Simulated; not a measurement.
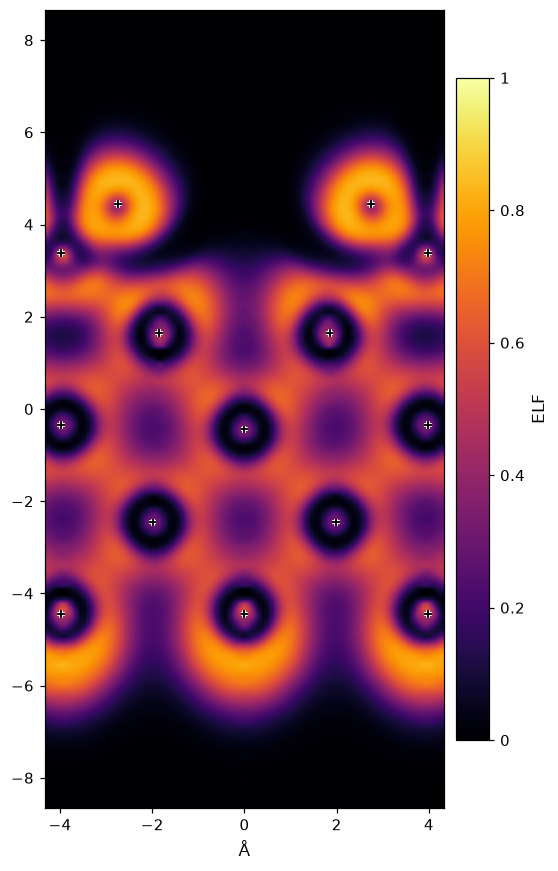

The ELF on a plane through atoms (crosses mark nuclei in the plane).

All numbers below come from DFT PBE+D3(BJ), scalar-relativistic, plane waves, PAW.

Candidates:
A. Bi2Te3 (slab), a = 4.35 Å, b = 4.35 Å, c = 62.90 Å, α = 90.00°, β = 90.00°, γ = 120.00°. 
B. Al16SiF2 (slab), a = 5.63 Å, b = 5.63 Å, c = 25.97 Å, α = 90.00°, β = 90.00°, γ = 90.00°. 

Which system is this?

Candidate B: Al16SiF2 on the (11̄0) plane of the calculation cell, a cut from vacuum to vacuum, which holds Al, Si and F. Si–F (1.63 Å): the ELF peaks at about 0.80 between the atoms.

Two timed runs behind this (PBE+D3(BJ) relaxation) took 2 min of wall time each, on 2 to 4 threads of AMD EPYC 9R45 (Zen 5) or Intel Xeon 6975P-C (Granite Rapids). Shared hosts; development build.
